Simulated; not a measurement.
System: SiTe₂ (space group P-3m1).

How it was computed, with an electronic-structure code: plane-wave DFT, no spin polarisation; energies at scaled volumes of the given cell, shape and fractions fixed, counted from the fit's minimum, third-order Birch-Murnaghan fit. All runs: no spin polarisation.

- k mesh: 8×8×4
- occupations: Fermi–Dirac
- smearing width: 0.05 eV
- potentials: built-in PAW

Settings that differ: LDA: density cutoff 1680 eV, wave cutoff 420 eV; PBEsol: density cutoff 1680 eV, wave cutoff 420 eV; r2SCAN: density cutoff 2000 eV, wave cutoff 500 eV.

Describe the result: the pressure against volume, with one curve for each functional. The cases: LDA; PBEsol; r2SCAN.

The fitted equilibrium volumes, smallest first, are LDA 28.155, PBEsol 28.682, r2SCAN 29.508 Å³/atom. The fitted bulk moduli, smallest first, are r2SCAN 55.9, PBEsol 58.0, LDA 60.5 GPa. For LDA, the pressure falls from 0.92 GPa at volume 27.75 Å³/atom to −5.00 GPa at 31.29 Å³/atom, and changes sign near 28.16 Å³/atom. For PBEsol, the pressure falls from 2.08 GPa at volume 27.75 Å³/atom to −4.12 GPa at 31.29 Å³/atom, and changes sign near 28.69 Å³/atom. For r2SCAN, the pressure falls from 3.96 GPa at volume 27.75 Å³/atom to −2.86 GPa at 31.29 Å³/atom, and changes sign near 29.51 Å³/atom.

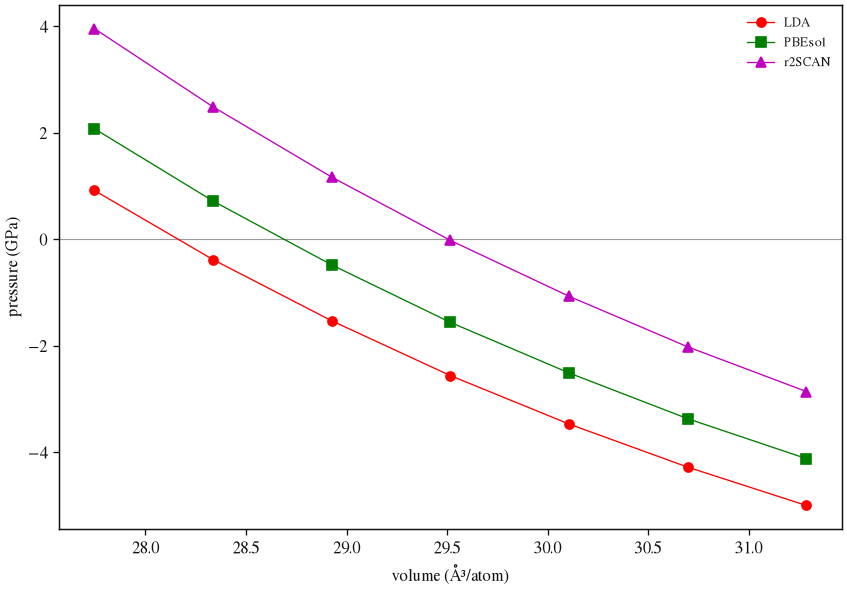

Limits of the calculation: the atomic fractions, and in a volume scan the shape, are frozen while scaling, which makes layered, chain and framework solids too stiff.

Cost: 24 timed runs behind this (inputs of 3 atoms) took 1.5 to 31 s of wall time each (median 3.2 s), on 1 to 2 threads of AMD EPYC 7R43 (Zen 3) or Intel Xeon at 2.3 GHz. For example: LDA single point (7 runs), 1.5 to 1.9 s each on 2 threads; r2SCAN equation of state, 31 s on 2 threads. Each time covers all that its run computed. The hosts were shared with other jobs. The program was a development build.
